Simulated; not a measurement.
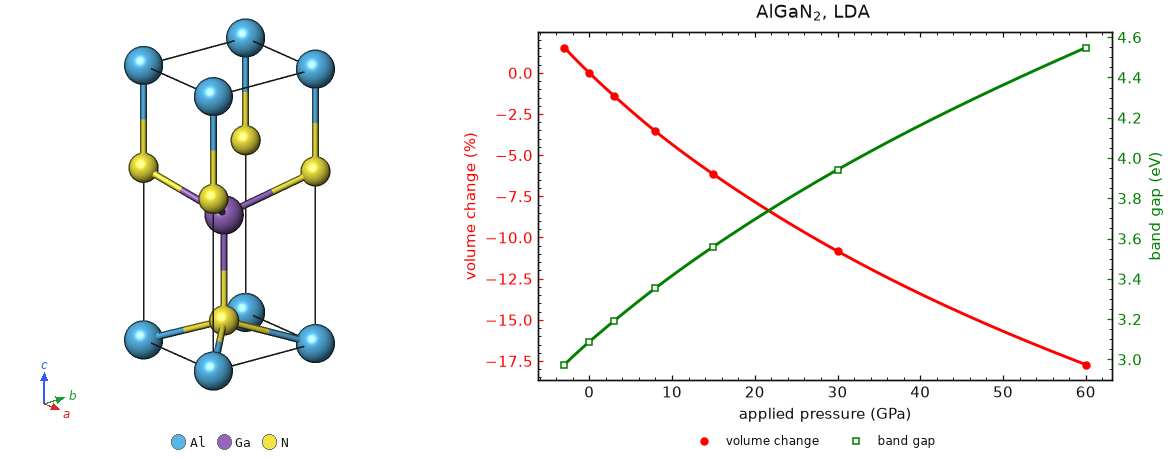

The plot gives the computed volume change and band gap against applied pressure for AlGaN₂, space group P3m1 (No. 156). The conventional cell is drawn beside the plot.

Cell as given: a = 3.119 Å, b = 3.119 Å, c = 5.052 Å, α = 90.00°, β = 90.00°, γ = 120.00°; 4 atoms.

Calculation: volume, enthalpy and cell of a crystal along a series of hydrostatic pressures at zero temperature, keeping its symmetry; changes are against the given cell; the k mesh follows the cell and the gap; plane waves with PAW datasets, Γ-centred k mesh. Level: LDA, no spin polarisation.

```json
{"setting": "wave cutoff", "value": "420 eV"}
{"setting": "occupations", "value": "Gaussian"}
{"setting": "k mesh at zero pressure", "value": "12×12×6"}
{"setting": "smearing width at zero pressure", "value": "0.02 eV"}
```

Q: How does the volume change vary with applied pressure?

A: It falls from 1.53 % at applied pressure −3 GPa to −17.72 % at 60 GPa.

Q: How does the band gap respond?

A: It stays open and runs from 2.974 eV at applied pressure −3 GPa to 4.548 eV at 60 GPa.

Caveats: far from the equilibrium volume.

Timing: 7 timed runs behind this (inputs of 4 atoms) took 12 to 27 s of wall time each (median 16 s), on one thread of Intel Xeon 6975P-C (Granite Rapids). Of these: LDA cell relaxation, 27 s. The hosts were shared, and the program was a development build.
